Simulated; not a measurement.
```
Ta O
1.0
     5.00715    0.00000    0.00000
     0.00000    5.00715    0.00000
     0.00000    0.00000    2.87610
Ta O
2 4
Cartesian
  0.0000 0.0000 1.4381
  2.5036 2.5036 0.0000
  3.5787 1.4284 1.4381
  1.4284 3.5787 1.4381
  1.0751 1.0751 0.0000
  3.9320 3.9320 0.0000
```

Space group P4₂/mnm; a cell that goes back to a database of computed crystals (as listed there, or changed since), not necessarily the ambient phase.

All numbers below come from DFT PBE, plane waves, PAW.

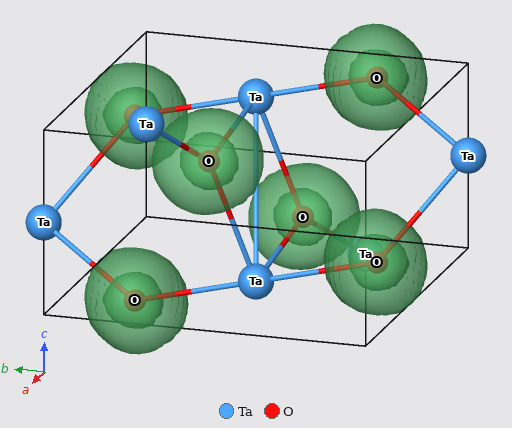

TaO2. Isosurface of the electron localisation function at 0.75 (green), seen at an oblique angle. Only the valence region is drawn (cores and ρ < 0.01 e/Å³ removed). Sticks mark near contacts.

Core electrons are frozen (PAW), and the valence fields are smoothed inside the atomic spheres.

> What do the ELF domains correspond to?

The ELF exceeds this value in four regions wrapped around O (the valence shell of each), counted in one cell of 6 atoms. Any copies at cell faces, edges or corners count once.

Values along some short contacts:
Ta–O (2.02 Å): the ELF peaks at about 0.85 in the valence shell of O, 0.6 Å from its nucleus, and drops to about 0.20 between the two atoms: no shared electron pair shows on this line. Ta–Ta (2.88 Å): the ELF is about 0.35 at the midpoint.

Cost: the run behind this (6 atoms in its input) took 72 s of wall time on one thread of Arm Neoverse V1. The host was shared, and the program was a development build.
